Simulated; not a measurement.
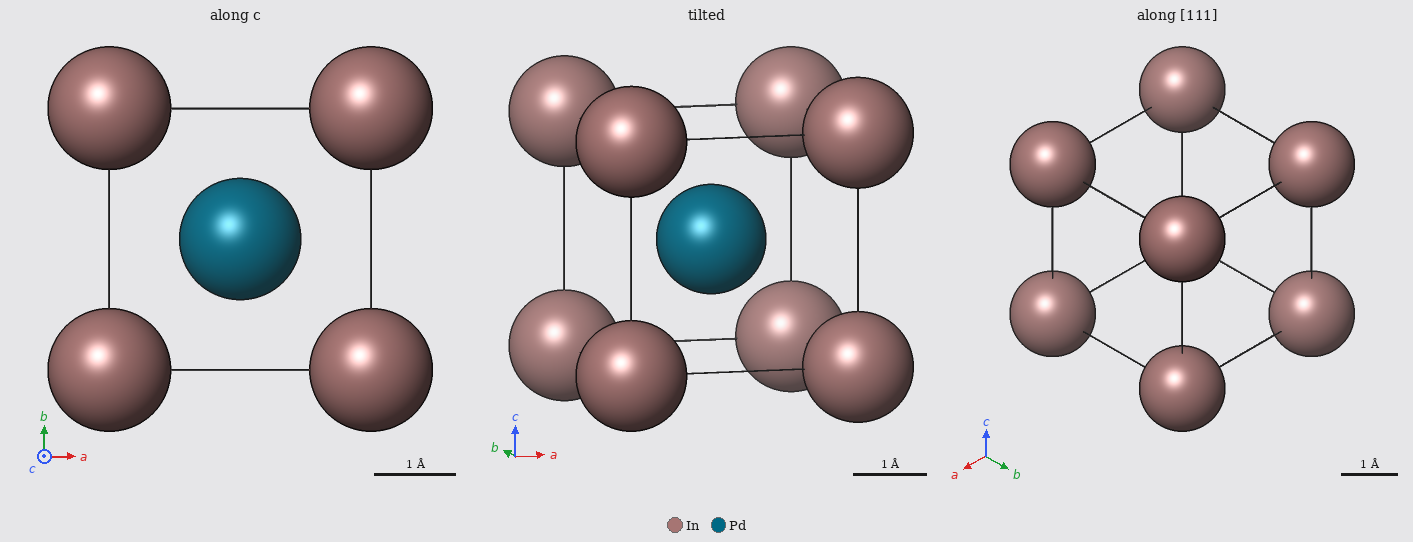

A spheres-only rendering, viewed along the c axis, slightly off an axis and along [111]. Atoms at the boundary of the conventional unit cell (the box) are drawn once for each face, edge or corner they touch.

The lattice constants are a = 3.27 Å, b = 3.27 Å, c = 3.27 Å, α = 90.00°, β = 90.00°, γ = 90.00°.

**What is the formula unit?**

InPd. The cell holds 1 In, 1 Pd, counting shared atoms by their share.

**Which space group does it belong to?**

Pm-3m (No. 221), with In on 1a and Pd on 1b.

**Identify the structure type.**

Caesium chloride (CsCl, B2) type.

The cell started as a structure listed in the Materials Project. Earlier steps of the study, as a rule a relaxation of our own, may have changed the cell and positions, so they can lie some per cent off the listed ones. It was run through an electronic-structure code as a DFT input.

The PBE single point behind this (2 atoms in its input) took 0.44 s of wall time on 4 threads of Intel Xeon 6975P-C (Granite Rapids), with a peak memory of 0.41 GiB. The host was shared, so the time is rough. The program was a development build.
